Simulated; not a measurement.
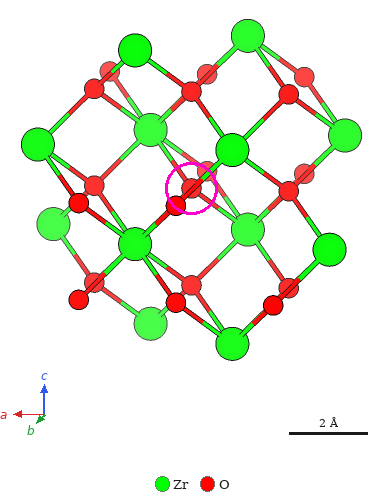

Perfect ZrO₂. The picture is a ball-and-stick view of the atoms within 4.6 Å of one point, in a slice 5.0 Å thick across the line of sight, seen from a free direction.

All numbers below come from DFT, PBE, plane-wave PAW, default files, scalar-relativistic. Set-up: plane-wave cutoff 420 eV; k-point mesh 3 × 3 × 3; occupations fermi dirac; smearing width 0.01 eV; no spin polarisation. The axes drawn are those of the host's conventional cell.

An oxygen atom is replaced by tellurium at the ringed place, in charge state 0. The supercell has 24 sites, and the atoms are relaxed at the host's cell.

Q: Predict the relaxed surroundings of the defect.

A: In the host the O atom has 4 Zr at 2.20 Å, 6 O at 2.55 Å; the Te atom ends with 4 Zr at 2.44 Å, 6 O at 2.68 Å. Of the host's atoms, a zirconium atom moves furthest from its site, by 0.23 Å. Relaxing the atoms from the host's sites lowers the energy by 6.91 eV.

The relaxed defect, seen from the same direction:

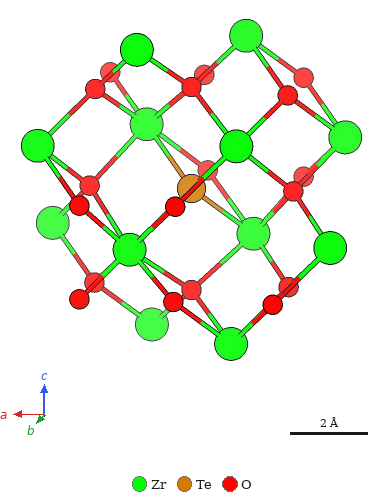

Limits of the set-up: the periodic images lie only 7.2 Å apart, so the values are limited by the cell's size.

Timing: the run behind this (24 atoms in its input) needed 84 s (wall time) on one thread of Intel Xeon Platinum 8488C (Sapphire Rapids). The command was `dft run input.yaml --threads 1 --pin off --max-ram 2560MiB --backend cpu --events-out ev --progress --plain --runs-dir out`. The machine was shared with other jobs. The program was a development build.
